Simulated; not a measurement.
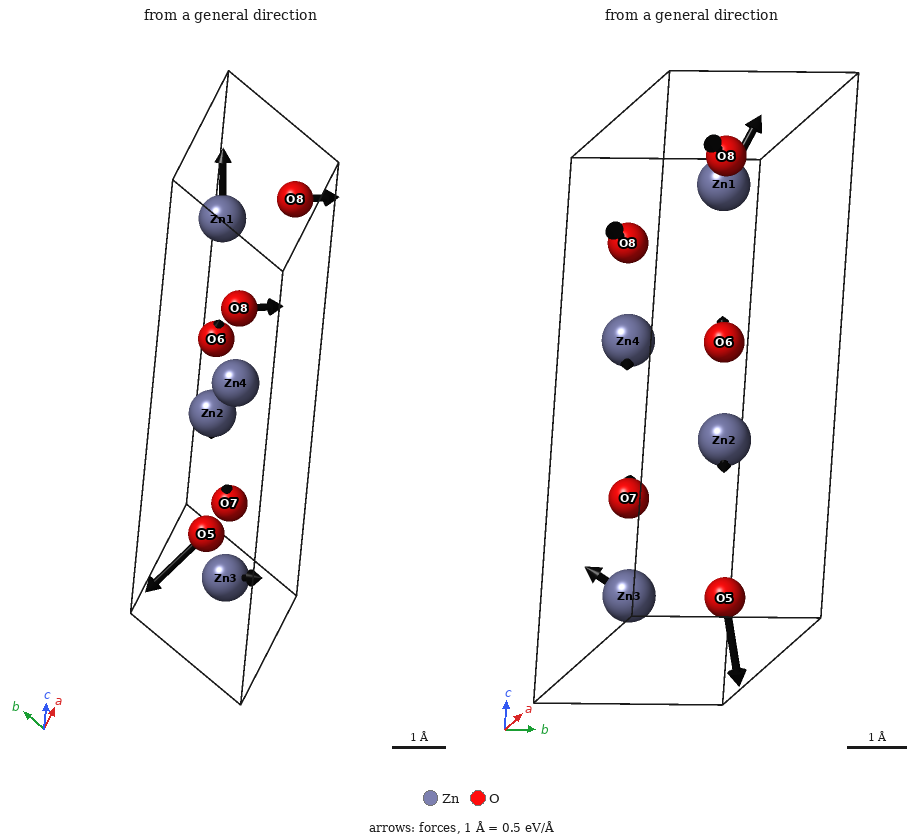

The figure gives a spheres-only picture of the atoms, viewed from two general directions. The outline marks the simulation cell. The arrows are the computed forces on the atoms.

System: ZnO. Run with DFT PBE, scalar-relativistic, plane waves, PAW and these settings: an energy cutoff of 420 eV, k-grid 9×9×3, Gaussian smearing of 0.05 eV, no spin polarisation.

> Has this structure been optimised to equilibrium?

No. The atoms still feel forces of up to about 0.66 eV/Å, far above a usual threshold of 0.01 to 0.03 eV/Å.

> Find the atom with the largest force.

O5, about 0.66 eV/Å.

The model was built from a measured structure from the Crystallography Open Database. The cell was then strained or its atoms displaced on purpose. The program was used for an electronic-structure calculation on it.

Timing: the PBE single point behind this (8 atoms in its input) took 21 s (wall time) on 2 threads of Arm Neoverse V2, with a peak memory of 0.59 GiB. The host was shared with other jobs. The program was a development build.
